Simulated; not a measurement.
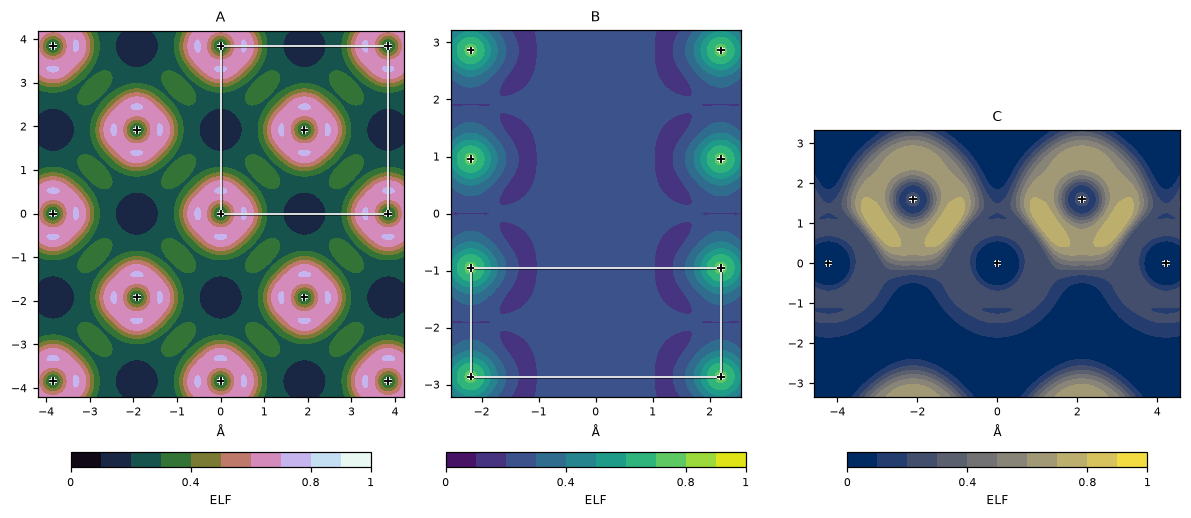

The electron localisation function of 3 systems, each on a plane through atoms (crosses mark nuclei in the plane).

These are results of DFT r2SCAN, scalar-relativistic, plane waves, PAW, not measurements.

System 1: InGaAs$_{2}$, the (010) plane of the conventional cell. Space group P-4m2; a cell that goes back to a database of computed crystals (as listed there, or changed since), not necessarily the ambient phase; computed pressure about −2 GPa in this cell.

```yaml
crystal:
  lattice:
    - [4.22500, 0.00000, 0.00000]
    - [0.00000, 4.22500, 0.00000]
    - [0.00000, 0.00000, 5.96215]
  atoms:
    - { symbol: In, position: [0.00000, 0.00000, 0.50000] }
    - { symbol: Ga, position: [0.50000, 0.50000, 0.00000] }
    - { symbol: As, position: [0.50000, 0.00000, 0.76847] }
    - { symbol: As, position: [0.00000, 0.50000, 0.23152] }
```

System 2: Ni, the (100) plane of the conventional cell. Space group R-3m; a cell that goes back to a database of computed crystals (as listed there, or changed since), not necessarily the ambient phase; computed pressure about 41 GPa in this cell; spin-polarised.

System 3: Ir, the (100) plane of the conventional cell. Space group Fm-3m; computed without spin polarisation.

**Which map belongs to which system?**

Panel A is system 3, Ir: the plane holds Ir. Ir–Ir (2.72 Å): the ELF is about 0.35 at the midpoint: no shared electron pair shows on this line. Panel B is system 2, Ni: the plane holds Ni. Ni–Ni (1.91 Å): the ELF is about 0.20 at the midpoint: no shared electron pair shows on this line. Panel C is system 1, InGaAs$_{2}$: the plane holds In and As. In–As (2.65 Å): the ELF peaks at about 0.75 between the atoms, as expected for localised, covalent bonding.

Run times: 3 timed runs behind this (r2SCAN single point) took 20 s to 6 min of wall time each, on one thread of Intel Xeon Platinum 8375C (Ice Lake) or Intel Xeon at 2.5 GHz (Skylake/Cascade Lake). Launch command: `dft run input.yaml --threads 1 --pin off --max-ram 2560MiB --backend cpu --events-out ev --progress --plain --runs-dir out`. The hosts were shared, so the times are rough. The program was a development build.
